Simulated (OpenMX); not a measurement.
## Energy of SnS along an even scaling of the cell

System: SnS (Fm-3m, 2 atoms in the cell).
Method: Kohn-Sham DFT of a periodic cell, PBE, OpenMX 2013 PBE set, no spin polarisation (OpenMX 3.8.5).

The 7 runs differ only in the geometry, by an even scaling of the cell at fixed fractional positions. The structure derives from an entry of the Crystallography Open Database.

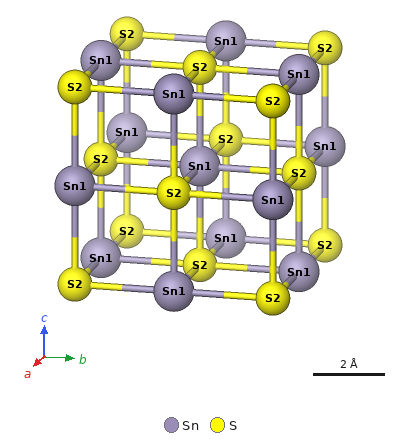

Figure 1. The structure of run 4 (ball-and-stick view of the cell 4 times as large as that of the calculation, set on its symmetry axes, seen slightly off an axis; atoms are numbered from 1 in the order of the input).

**Input of run 4**
```
System.CurrrentDirectory             ./
System.Name                          SnS
DATA.PATH                            ./DFT_DATA13
level.of.stdout                      1
level.of.fileout                     1
Species.Number                       2
<Definition.of.Atomic.Species
  Sn  Sn7.0-s3p2d2           Sn_PBE13
  S   S7.0-s2p2d1f1          S_PBE13
Definition.of.Atomic.Species>

Atoms.Number                         2
Atoms.SpeciesAndCoordinates.Unit     FRAC
<Atoms.SpeciesAndCoordinates
    1  Sn    0.5000000000    0.5000000000    0.5000000000   7.000  7.000
    2  S     0.0000000000    0.0000000000    0.0000000000   3.000  3.000
Atoms.SpeciesAndCoordinates>

Atoms.UnitVectors.Unit               Ang
<Atoms.UnitVectors
     0.0000000000    2.9000000000    2.9000000000
     2.9000000000    0.0000000000    2.9000000000
     2.9000000000    2.9000000000    0.0000000000
Atoms.UnitVectors>

scf.XcType                           GGA-PBE
scf.SpinPolarization                 off
scf.ElectronicTemperature            580.226
scf.energycutoff                     260.0
scf.maxIter                          100
scf.EigenvalueSolver                 band
scf.Kgrid                            9 9 9
scf.Mixing.Type                      rmm-diisk
scf.Init.Mixing.Weight               0.05
scf.Min.Mixing.Weight                0.001
scf.Max.Mixing.Weight                0.3
scf.Mixing.History                   25
scf.Mixing.StartPulay                8
scf.criterion                        1.0e-8
scf.stress.tensor                    on
MD.Type                              nomd
```

Command:
```bash
openmx SnS.dat -nt 1 > SnS.std
```

Run 3 has the same physical settings and fractional positions; its lattice vectors (Å) are:
```
   0.000000    2.880536    2.880536
   2.880536    0.000000    2.880536
   2.880536    2.880536    0.000000
```

**Results, with one run withheld**

```csv
run,volume per atom (Å³),"free energy per atom, from the lowest run given (meV)",gap on the mesh (eV)
1,22.926,48.86,0.61
2,23.413,30.44,0.68
3,23.901,?,?
4,24.389,7.45,0.71
5,24.877,1.93,0.72
6,25.365,0.00,0.74
7,25.852,1.19,0.72
```

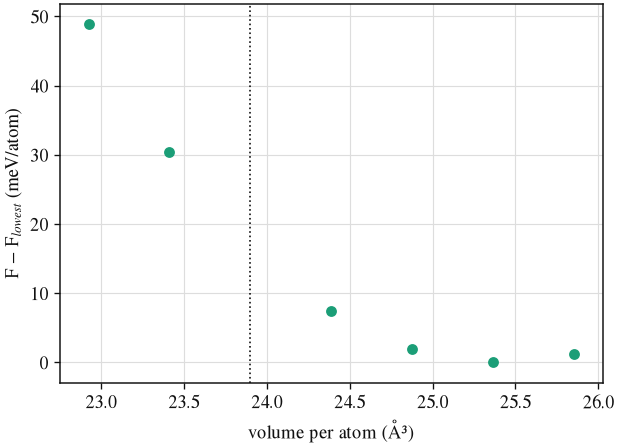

Figure 2. Free energy per atom of the runs given; the dotted line marks run 3.

Estimate the energy of run 3 from the others.

A cubic polynomial in V^(−2/3) (the Birch–Murnaghan form), fitted to the 6 runs given, misses them by at most 0.03 meV per atom. With x = V^(−2/3) − 0.11876 Å⁻², it reads F = 6.765 + 4421.3 x + 7.2261e+05 x² + 9.3827e+05 x³ (meV per atom). At run 3 it gives 16.78 meV per atom, and the run itself gives 16.84. The fit has its minimum at 25.416 Å³ per atom, where V d²F/dV² gives 53.5 GPa: the bulk modulus at this level, since symmetry fixes the shape and the positions. The gap on the mesh lies between 0.61 eV (run 1) and 0.74 eV (run 6); run 3 has 0.70 eV. These are gaps of this functional on this mesh, which can miss the band edges; they aren't the measured gap.

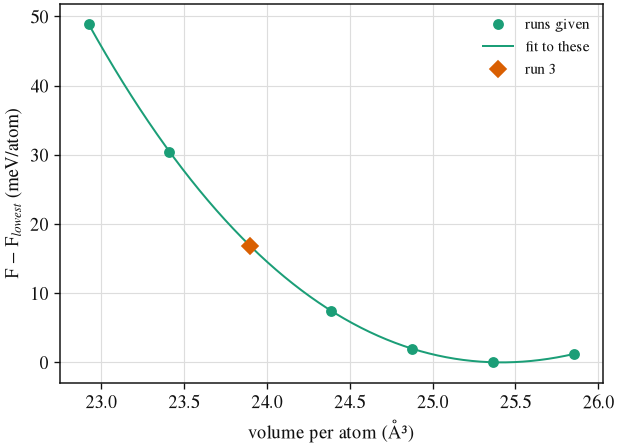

Figure 3. The fit and the withheld run.

**Some lines of the output (run 3)**
```
[...]
  Cell_Volume =    322.586785106230 (Bohr^3)
        Total energy (Hartree) at MD = 1
   kloop=0
   kloop=1
   kloop=364
```

Notes: With a small basis of atomic orbitals these values can differ much from converged plane-wave results.

Time and hardware: 7 timed runs behind this (PBE single point; inputs of 2 atoms) needed 49 to 56 s of wall time each (median 51 s), on one thread of Arm Neoverse V2. The hosts were shared with other jobs, which can slow a run.
